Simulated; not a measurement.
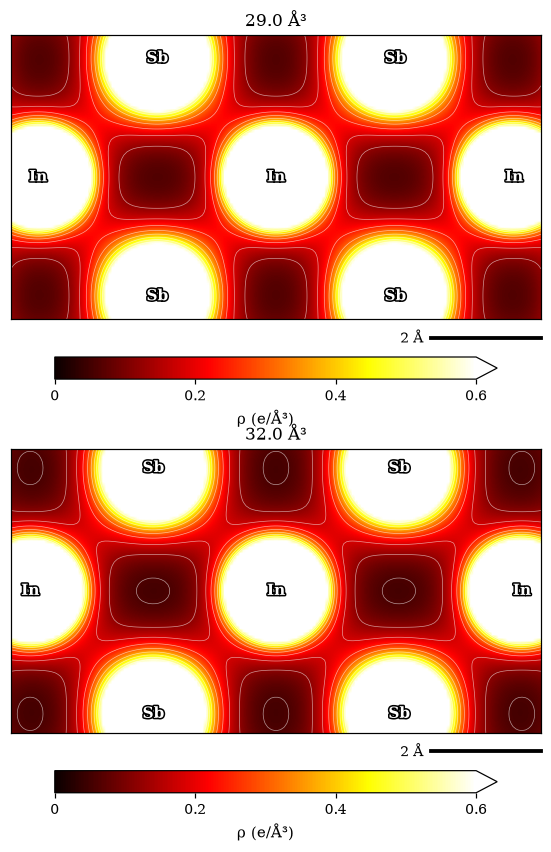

InSb. The valence pseudo-density of cells scaled evenly to different volumes (given per atom above each panel), on the (011) plane of each (indices in the axes of the cell below), at one length scale and on one colour scale.

A structure from a database of computed crystals, not necessarily the ambient phase.

Theory: DFT PBE, scalar-relativistic, plane waves, PAW.

Core electrons are frozen (PAW), and the valence fields are smoothed inside the atomic spheres.

The largest cell:

```yaml
crystal:
  lattice:
    - [0.00000, 3.17440, 3.17440]
    - [3.17440, 0.00000, 3.17440]
    - [3.17440, 3.17440, 0.00000]
  atoms:
    - { symbol: In, position: [0.00000, 0.00000, 0.00000] }
    - { symbol: Sb, position: [0.50000, 0.50000, 0.50000] }
```

| volume (Å³/atom) | In–Sb contact in the plane (Å) | ρ at its midpoint (e/Å³) | pressure (GPa) | 
| --- | --- | --- | --- |
| 29.03 | 3.074 | 0.228 | 0.1 | 
| 30.82 | 3.135 | ? | ? | 
| 31.99 | 3.174 | 0.197 | −3.6 | 

**Estimate the missing row, and compare with the calculation.**

Over the known rows ln ρ falls by 1.46 per Å of In–Sb distance (the line through the two), which gives 0.209 e/Å³ at 3.135 Å; the calculation gives 0.209 e/Å³. For the pressure, a straight line in volume between the neighbouring rows gives −2.1 GPa; the calculation gives −2.4.

Time and hardware: 3 timed runs behind this (PBE single point; inputs of 2 atoms) took 4.7 to 6.4 s of wall time each, on one thread of Intel Xeon Platinum 8488C (Sapphire Rapids). Launch command: `dft run input.yaml --threads 1 --pin off --max-ram 2560MiB --backend cpu --events-out ev --progress --plain --runs-dir out`. The hosts were shared, and the program was a development build.
